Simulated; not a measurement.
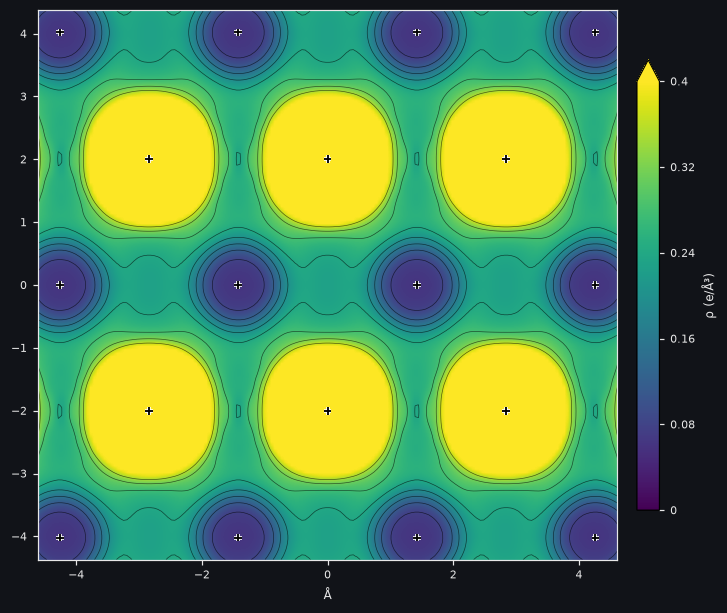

The valence pseudo-density on a plane through atoms (crosses mark nuclei in the plane).

These are results of DFT, PBE, PAW with the program's default frozen-core files, scalar-relativistic, not measurements.

Candidates:
A. GaNi, a = 2.83 Å, b = 2.83 Å, c = 2.83 Å, α = 90.00°, β = 90.00°, γ = 90.00°. Space group Pm-3m; computed pressure about 18 GPa in this cell; the program warned that a starting moment wasn't kept; spin-polarised, but the moments vanished.
B. AlNi, a = 2.84 Å, b = 2.84 Å, c = 2.84 Å, α = 90.00°, β = 90.00°, γ = 90.00°. Space group Pm-3m; computed pressure about 10 GPa in this cell; the program warned that a starting moment wasn't kept; spin-polarised, but the moments vanished.
C. Cr, a = 2.49 Å, b = 2.49 Å, c = 4.46 Å, α = 90.00°, β = 90.00°, γ = 120.00°. Space group P6₃/mmc; a generated structure, not necessarily the stable one; the program warned that a starting moment wasn't kept; spin-polarised, but the moments vanished.

Which system is this?

Answer. Candidate B: AlNi on the (101) plane of the conventional cell, which holds Al and Ni. Al–Ni (2.46 Å): ρ at the midpoint is about 0.32 e/Å³.

Time and hardware: 3 timed runs behind this (inputs of 2 atoms) took 5.3 to 66 s of wall time each, on one thread (processor not recorded). Launch command: `dft run input.yaml --threads 1 --pin off --max-ram 3072MiB --backend cpu --events-out ev --progress --plain --runs-dir out`. The program was a development build.
